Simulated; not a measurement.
System: Co (space group P-3m1).

How it was computed, with an electronic-structure code: plane-wave DFT, collinear spins; energies at scaled volumes of the given cell, shape and fractions fixed, counted from the fit's minimum, third-order Birch-Murnaghan fit. All runs: collinear spin.

k mesh 12×12×7; occupations Fermi–Dirac; smearing width 0.05 eV; potentials built-in PAW.

Settings that differ: r2SCAN: density cutoff 2000 eV, wave cutoff 500 eV; PBEsol: density cutoff 1680 eV, wave cutoff 420 eV.

What does the calculation give for the pressure against volume, with one curve for each functional? The cases: r2SCAN; PBEsol.

The fitted equilibrium volumes, smallest first, are PBEsol 10.418, r2SCAN 10.718 Å³/atom. The fitted bulk moduli, smallest first, are r2SCAN 229.1, PBEsol 232.8 GPa. For r2SCAN, the pressure falls from 11.61 GPa at volume 10.23 Å³/atom to −14.34 GPa at 11.54 Å³/atom, and changes sign near 10.72 Å³/atom. For PBEsol, the pressure falls from 4.33 GPa at volume 10.23 Å³/atom to −19.19 GPa at 11.54 Å³/atom, and changes sign near 10.42 Å³/atom.

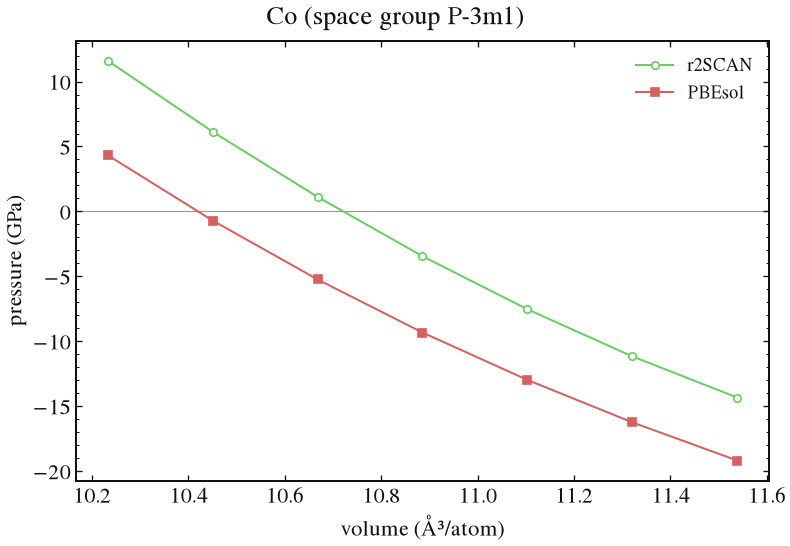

Limits of the calculation: state may lie high (r2SCAN); shape and atomic fractions are frozen while scaling, which makes layered, chain and framework solids too stiff.

Wall time of the runs with 2 atoms in the input: PBEsol single point (7 runs), 13 to 20 s each; r2SCAN single point (7 runs), 41 to 57 s each; PBEsol equation of state, 1.9 min; r2SCAN equation of state, 5.7 min. They ran on 2 threads of Intel Xeon at 2.5 GHz (Skylake/Cascade Lake). Each time covers all that its run computed. The hosts were shared with other jobs. The program was a development build.
